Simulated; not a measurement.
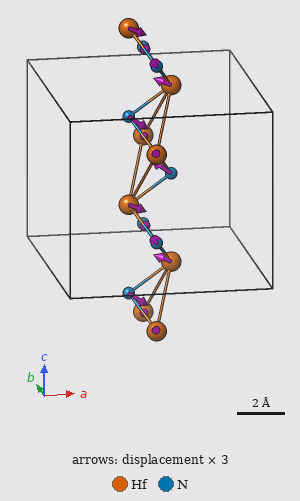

A relaxation of a wire of composition HfN. The starting structure is drawn; purple arrows show the displacements (the part carried along by the change of the cell is left out), magnified 3 times.

Style: ball-and-stick. Shown: the cell of the calculation, with the vacuum cut short, slightly off an axis.

Case: wire along [1 1 1], 8 atoms a period.

The calculation used DFT PBE, scalar-relativistic, plane waves, PAW. Set-up: plane-wave cutoff 420 eV; k-point mesh 1 × 1 × 7; occupations gaussian; smearing width 0.05 eV; no spin polarisation; cell relaxed at fixed a, b, alpha, beta, gamma; force threshold 0.02 eV/Å; at most 45 steps.

What happened in the run?

Answer. The largest moves relative to the layer's centre, 0.36 Å, are those of N atoms. Largest moves by element: N 0.36 Å, Hf 0.29 Å. Along the periodic axis the drawn cell goes c 7.877 → 8.236 Å (+4.6 %). Some distances before and after: Hf–Hf 3.216 → 2.839 Å, Hf–N 2.274 → 1.944 Å, Hf–N 2.274 → 1.973 Å, Hf–Hf 3.216 → 2.919 Å. Bond angles that change, for instance: N–Hf–Hf 90.0° → 114.7°, N–Hf–N 90.0° → 107.7°, Hf–N–Hf 90.0° → 105.7°. The energy falls by 6.626 eV per cell of the calculation in 9 accepted moves (11 points after the start). Largest force component: 5.2 eV/Å at the start, 0.0058 eV/Å at the end. The SCF was repeated twice at an unchanged geometry on a basis and grid sized afresh for the cell, which shifted the energy by 15.8 meV per cell of the calculation at most.

The PBE cell relaxation behind this (8 atoms in its input) needed 92 s of wall time on 4 threads of Intel Xeon Platinum 8259CL (Skylake/Cascade Lake), with a peak memory of 2.1 GiB. Launch command: `dft run input.yaml --threads 4 --pin off --max-ram 11264MiB --backend cpu --events-out ev --progress --plain --runs-dir out`. The host was shared, and the program was a development build.
